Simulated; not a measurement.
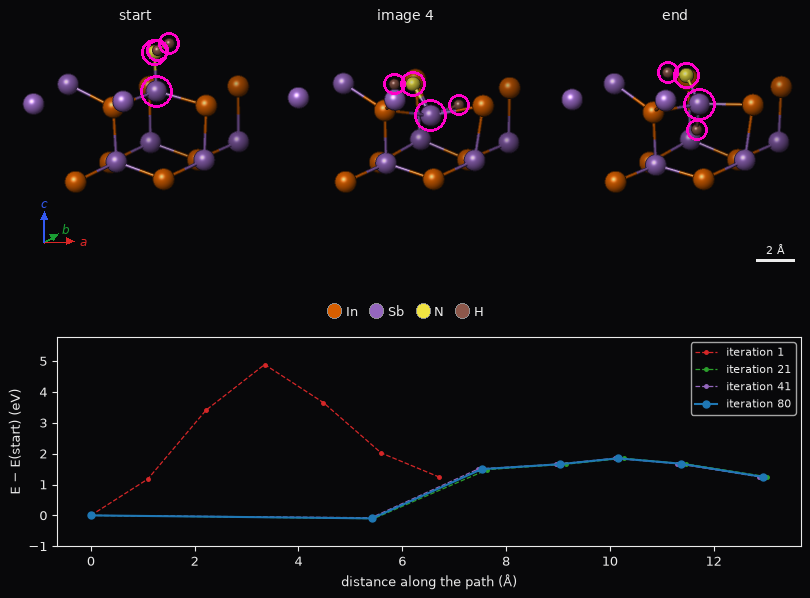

NEB run on NH2 on InSb(111) (19 atoms in the cell). Images are numbered from 0 (start) to 6 (end). The plot follows the band through its iterations. The picture is a ball-and-stick view of the simulation cell, with the vacuum cut short (origin moved), seen slightly off an axis. The atoms that move most are ringed. Bonds to atoms that aren't drawn are left out.

Theory: DFT PBE-D3(BJ), scalar-relativistic, plane waves, PAW. Set-up: plane-wave cutoff 420 eV; k-point mesh 2 × 2 × 1; Gaussian smearing 0.15 eV; 4 atoms held fixed; 5 movable images; climbing image; force threshold 0.05 eV/Å; iteration limit 80; starting path by image-dependent pair potential.

Question: Did the band converge, and can the barrier be trusted?

Answer: The result isn't final. The band hadn't converged when the run stopped after 80 iterations. The barrier read from it is provisional, though the highest image hardly moved in the last two iterations. The first iteration put the highest image at 4.89 eV. Relative to the start the highest point is image 4 at +1.85 eV and the end lies at +1.25 eV, but the profile dips to −0.10 eV at image 1 on the way, so there may be an intermediate minimum, or an end is no minimum.

PAW datasets: the set soft_1.

Timing: the PBE-D3(BJ) path search behind this (19 atoms in its input) lasted 25 min of wall time on 4 threads of AMD EPYC 9R45 (Zen 5), with a peak memory of 6.3 GiB. The command was `dft run input.yaml --threads 4 --pin off --max-ram 10240MiB --backend cpu --events-out ev --progress --plain --runs-dir out`. The host was shared, so the time is rough. The program was a development build.
